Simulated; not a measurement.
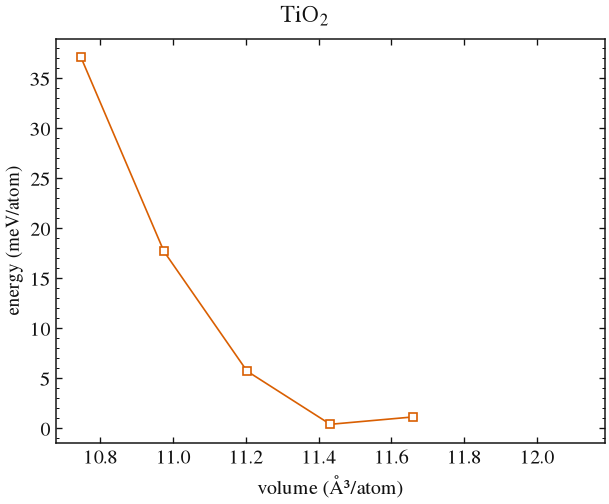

The plot gives the computed energy against volume for TiO₂, space group Pnma (No. 62).

Structure:
```cif
data_structure
_symmetry_space_group_name_H-M 'P 1'
_symmetry_Int_Tables_number 1
_cell_length_a 9.4590
_cell_length_b 2.9585
_cell_length_c 4.9022
_cell_angle_alpha 90.000
_cell_angle_beta 90.000
_cell_angle_gamma 90.000
_cell_volume 137.19
loop_
_atom_site_label
_atom_site_type_symbol
_atom_site_fract_x
_atom_site_fract_y
_atom_site_fract_z
_atom_site_occupancy
Ti1 Ti 0.63690 0.25000 0.56463 1
Ti2 Ti 0.36310 0.75000 0.43537 1
Ti3 Ti 0.86310 0.75000 0.06463 1
Ti4 Ti 0.13690 0.25000 0.93537 1
O1 O 0.47240 0.25000 0.29160 1
O2 O 0.52760 0.75000 0.70840 1
O3 O 0.02760 0.75000 0.79160 1
O4 O 0.97240 0.25000 0.20840 1
O5 O 0.76630 0.25000 0.86350 1
O6 O 0.23370 0.75000 0.13650 1
O7 O 0.73370 0.75000 0.36350 1
O8 O 0.26630 0.25000 0.63650 1
```

Calculation: plane-wave DFT, no spin polarisation; energies at scaled volumes of the given cell, shape and fractions fixed, counted from the fit's minimum, third-order Birch-Murnaghan fit. Level: PBE.

- k mesh: 3×9×6
- occupations: Fermi–Dirac
- smearing width: 0.05 eV
- potentials: built-in PAW
- wave cutoff: 420 eV
- density cutoff: 1680 eV

The points at volume 11.89 Å³/atom and 12.12 Å³/atom are left out of the plot. What values does the calculation give there?

```json
{"volume (Å³/atom)": "11.89", "energy (meV/atom)": "7.32"}
{"volume (Å³/atom)": "12.12", "energy (meV/atom)": "18.38"}
```

Note: the atomic fractions, and in a volume scan the shape, are frozen while scaling, which makes layered, chain and framework solids too stiff.

The PBE equation of state behind this (12 atoms in its input) took 43 s on 4 threads of Arm Neoverse V1. The host was shared, so the time is rough. The program was a development build.
